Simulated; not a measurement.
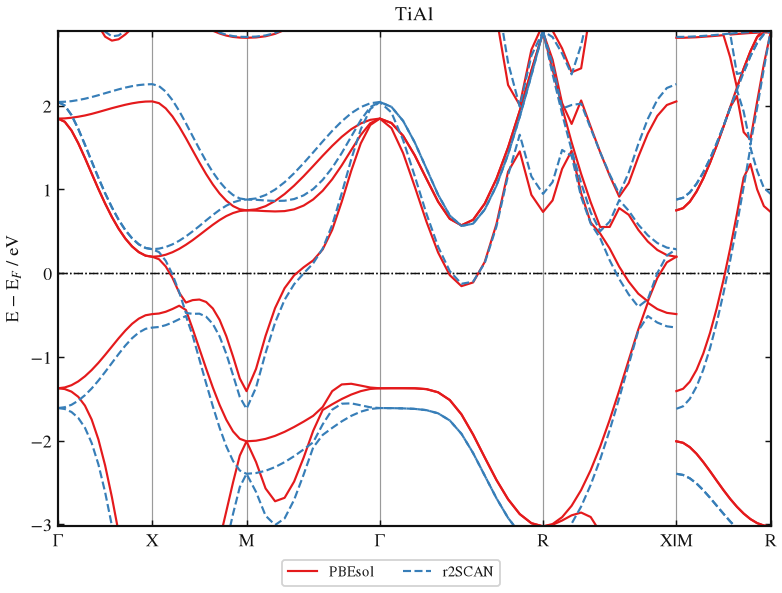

Band structures of CsCl-type TiAl, space group Pm-3m (No. 221), 2 atoms in the cell (cubic a = 3.179 Å), by two methods on the same cell. Each is counted from its own Fermi level.

How do the methods compare?

Both give a metal. Levels within 1 eV of the Fermi level in either run differ by 0.11 eV on average and by 0.22 eV at most (between X and M). Filled levels 1 to 5 eV under it lie 0.28 eV deeper on average in r2SCAN than in PBEsol.

Settings. PBEsol: built-in PAW, no spin polarisation, no spin-orbit coupling, 5×5×5 k mesh, 420 eV cutoff, Fermi-Dirac smearing of 0.05 eV. r2SCAN: built-in PAW, no spin polarisation, no spin-orbit coupling, 8×8×8 k mesh, 500 eV cutoff, Fermi-Dirac smearing of 0.05 eV.

Bands are joined in order of energy. The PAW data sets were made with another functional. The usual form of TiAl is tetragonal (L1₀). PBEsol: the k mesh is coarse, so the values aren't converged. r2SCAN: the k mesh is thin for a metal, so its Fermi level is uncertain.

Wall times with 2 atoms in the input: PBEsol band structure, 0.75 s; r2SCAN band structure, 2 s. They ran on 2 threads of Arm Neoverse V2. The times give a sense of scale, and aren't a controlled comparison. The hosts were shared with other jobs. The program was a development build.
